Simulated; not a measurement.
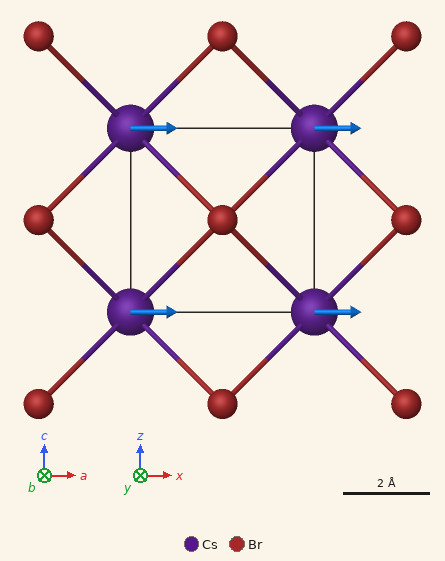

A scan of solid CsBr (Pm-3m): the whole Cs sublattice is shifted rigidly, along Cartesian [1 0 0], all else fixed. The picture shows the reference cell. The blue arrows give the direction of positive displacement. Style: ball-and-stick. Shown: the cell of the calculation, along the b axis.

The calculation used DFT PBE, scalar-relativistic, plane waves, PAW. Set-up: plane-wave cutoff 420 eV; k-point mesh 6 × 6 × 6; occupations gaussian; smearing width 0.05 eV; no spin polarisation. Energies (free energies at the smearing named) are counted from the cell as listed in its source, which wasn't relaxed.

```
CELL_PARAMETERS angstrom
4.28600 0.00000 0.00000
0.00000 4.28600 0.00000
0.00000 0.00000 4.28600
ATOMIC_POSITIONS crystal
Cs 0.00000 0.00000 0.00000
Br 0.50000 0.50000 0.50000
```

Predict the energy profile (the displacement: −0.200, −0.150, −0.100, −0.050, 0.000, 0.025, 0.050, 0.075, 0.100, 0.125, 0.150, 0.175, 0.200 Å).

| displacement (Å) | energy change (meV/cell) |
| --- | --- |
| −0.200 | 17.7 |
| −0.150 | 9.9 |
| −0.100 | 4.4 |
| −0.050 | 1.1 |
| 0.000 | 0.0 |
| 0.025 | 0.3 |
| 0.050 | 1.1 |
| 0.075 | 2.5 |
| 0.100 | 4.4 |
| 0.125 | 6.9 |
| 0.150 | 9.9 |
| 0.175 | 13.5 |
| 0.200 | 17.7 |

Points that are alike by symmetry were computed once.

Of the computed points the lowest is at the displacement 0.00 Å, 0.0 meV/cell. At the ends of the scan the energy is 17.7 meV/cell (−0.20 Å) and 17.7 meV/cell (0.20 Å). A fit over the points gives a curvature at zero of about 0.88 eV/Å² per cell. The well is symmetric. At the highest point the shortest interatomic distance is 3.60 Å, against 3.71 Å in the reference. The distortion takes the space group from Pm-3m to P4mm.

Time and hardware: 9 of the runs behind this (PBE single point; inputs of 2 atoms) needed 2 to 4.9 s of wall time each (median 4.8 s), on one thread of Arm Neoverse V1 (where recorded). Launch command of the longest: `dft run input.yaml --threads 1 --pin off --max-ram 1228MiB --backend cpu --events-out ev --progress --plain --runs-dir out`. Some hosts were shared with other jobs. The program was a development build.
